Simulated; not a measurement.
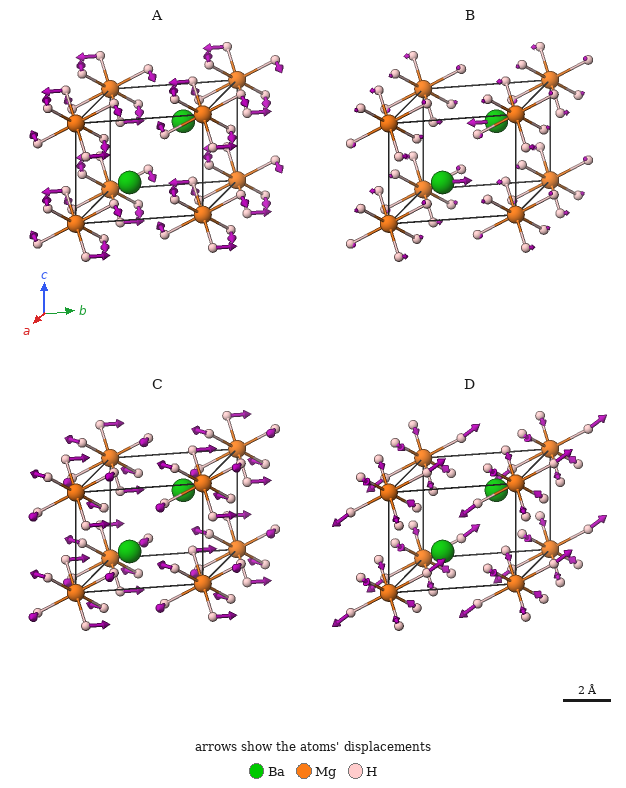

Four optical modes of solid Ba$_{2}$MgH$_{6}$ at the zone centre, in no order (one member of each degenerate set). The purple arrows give the relative displacements of the atoms. Style: ball-and-stick. Shown: the cell of the calculation, slightly off an axis. Only the shorter bonds are drawn.

Computed with DFT PBEsol, scalar-relativistic, plane waves, PAW. Settings: plane-wave cutoff 420 eV; k-point mesh 6 × 6 × 6; occupations gaussian; smearing width 0.05 eV; no spin polarisation.

Frequencies are those without the non-analytic (LO–TO) term.

Question: Rank the modes by frequency, softest first.

Answer: B (106 cm⁻¹), C (651 cm⁻¹), A (747 cm⁻¹), D (961 cm⁻¹). B, E_g: The Mg atoms stay at rest; atoms of one kind move against one another, with no net shift of any sublattice. C, A₁u: The Ba and Mg atoms stay at rest; atoms of one kind move against one another, with no net shift of their sublattice. A, E_g: The Ba and Mg atoms stay at rest; atoms of one kind move against one another, with no net shift of their sublattice. D, E_g: The Ba and Mg atoms stay at rest; atoms of one kind move against one another, with no net shift of their sublattice; it stretches short H–Mg bonds (1.97 Å).

Run time: the PBEsol phonon run behind this took 68 s of wall time on 2 threads of Arm Neoverse V1, with a peak memory of 0.6 GiB. Launch command: `dft run input.yaml --threads 2 --pin off --max-ram 5120MiB --backend cpu --events-out ev --progress --plain --runs-dir out`. The host was shared with other jobs. The program was a development build.
